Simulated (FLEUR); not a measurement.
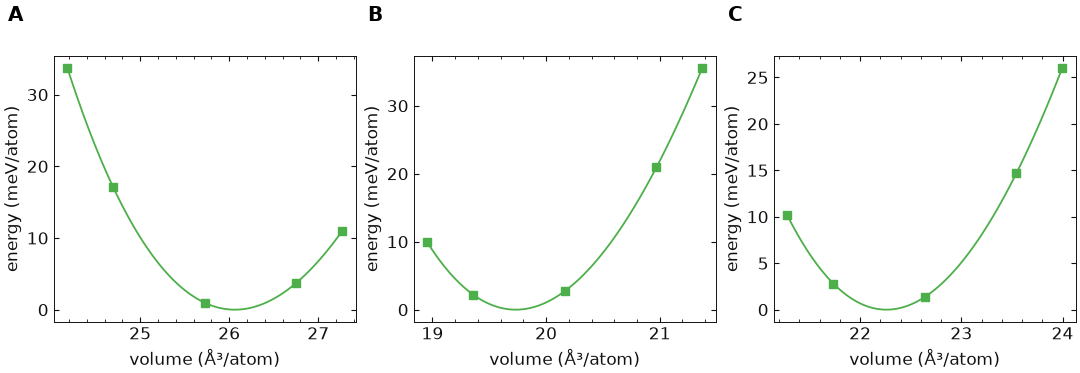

Each panel shows the energy against volume for one of these solids: Ge, Fd-3m (No. 227); Si, Fd-3m (No. 227); SnSe₂, P-3m1 (No. 164).

Calculation (FLEUR MaX-R8.1 (later development tree)): all-electron LAPW DFT, no spin polarisation; energies at scaled volumes of the given cell, shape and fractions fixed, counted from the fit's minimum, third-order Birch-Murnaghan fit. Level: MJW.

Question: Match the panels to the solids.

Answer: A is SnSe₂ (energy from 0.97 meV/atom to 33.75 meV/atom, V0 26.06 Å³/atom, B0 68.9 GPa); B is Si (energy from 2.22 meV/atom to 35.59 meV/atom, V0 19.73 Å³/atom, B0 96.2 GPa); C is Ge (energy from 1.39 meV/atom to 26.04 meV/atom, V0 22.26 Å³/atom, B0 69.9 GPa).

For SnSe₂, limits of the calculation: the atomic fractions, and in a volume scan the shape, are frozen while scaling, which makes layered, chain and framework solids too stiff.
